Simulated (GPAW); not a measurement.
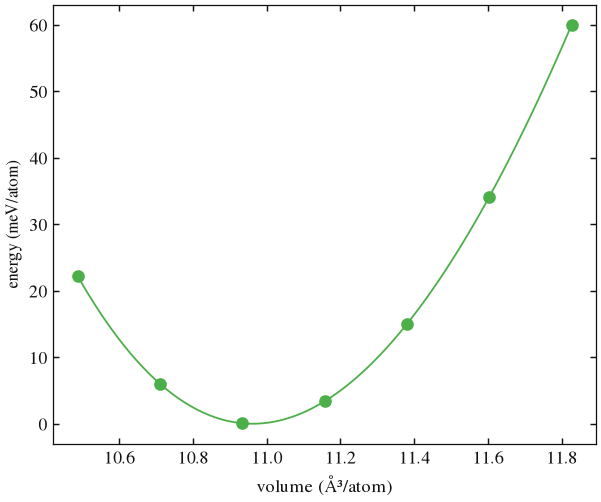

The figure shows the energy against volume.

Computed with GPAW 26.7.0: PAW DFT in plane waves, on a grid or in atomic orbitals, no spin polarisation; energies at scaled volumes of the given cell, shape and fractions fixed, counted from the fit's minimum, third-order Birch-Murnaghan fit. Level: PBEsol.

For which of these solids was it computed?
A. Ge, P6_3/mmc (No. 194)
B. CaSe, Fm-3m (No. 225)
C. NbC, Fm-3m (No. 225)
D. RbH, Fm-3m (No. 225)

Answer. C, NbC: energy from 0.07 meV/atom to 59.91 meV/atom, V0 10.96 Å³/atom, B0 321 GPa. The others give: Ge, energy from 0.11 meV/atom to 22.46 meV/atom, V0 22.93 Å³/atom, B0 67.7 GPa; RbH, energy from 0.08 meV/atom to 11.75 meV/atom, V0 26.09 Å³/atom, B0 12.7 GPa; CaSe, energy from 0.06 meV/atom to 21.92 meV/atom, V0 25.41 Å³/atom, B0 51.9 GPa.

For Ge, limits of the calculation: the atomic fractions, and in a volume scan the shape, are frozen while scaling, which makes layered, chain and framework solids too stiff.

Run times: 4 timed runs behind this (PBEsol equation of state; inputs of 2 to 4 atoms) needed 56 s to 3.6 min of wall time each, on one thread of various Arm Neoverse and Intel Xeon processors. The hosts were shared, so the times are rough.
